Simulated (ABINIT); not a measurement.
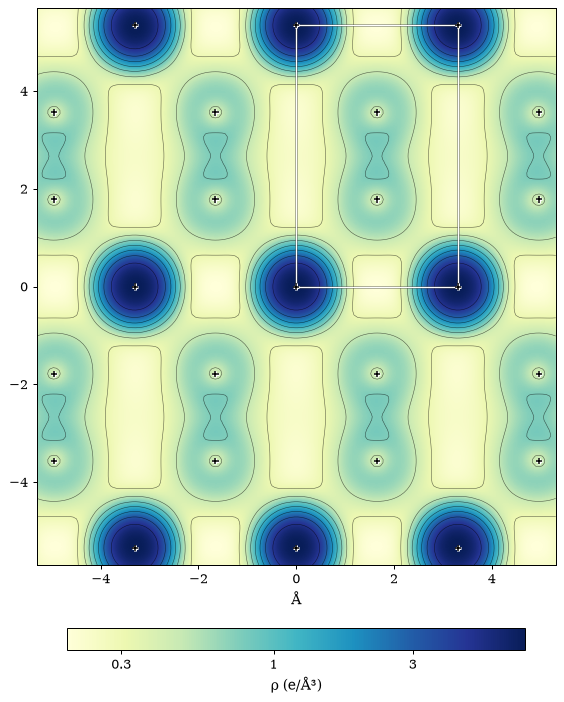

The valence charge density (pseudo) on a plane through atoms (crosses mark nuclei in the plane).

Level of theory: Kohn-Sham DFT of a periodic cell, PBE, JTH PAW PBE v2.0 in ABINIT.

Candidates:
A. BeTe, a = 5.54 Å, b = 5.54 Å, c = 5.54 Å, α = 90.00°, β = 90.00°, γ = 90.00°. Space group F-43m; computed pressure about 3 GPa in this cell.
B. NbB₂, a = 3.09 Å, b = 3.09 Å, c = 3.31 Å, α = 90.00°, β = 90.00°, γ = 120.00°. Space group P6/mmm; computed pressure about 6 GPa in this cell.
C. Se, a = 4.37 Å, b = 4.37 Å, c = 4.95 Å, α = 90.00°, β = 90.00°, γ = 120.00°. Space group P3₁21; not relaxed (largest force 0.4 eV/Å); computed pressure about 3 GPa in this cell.

Which system is this?

Candidate B: NbB₂ on the (110) plane of the conventional cell, which holds Nb and B. B–B (1.78 Å): ρ at the midpoint is about 0.77 e/Å³. Nb–B (2.43 Å): ρ is about 0.4 e/Å³ halfway.

Cost: 3 timed runs behind this (PBE single point; inputs of 2 to 3 atoms) took 7.4 to 17 s of wall time each, on one thread of various Arm Neoverse processors. Launch command: `abinit run.abi > log 2>&1`. The hosts were shared, so the times are rough.
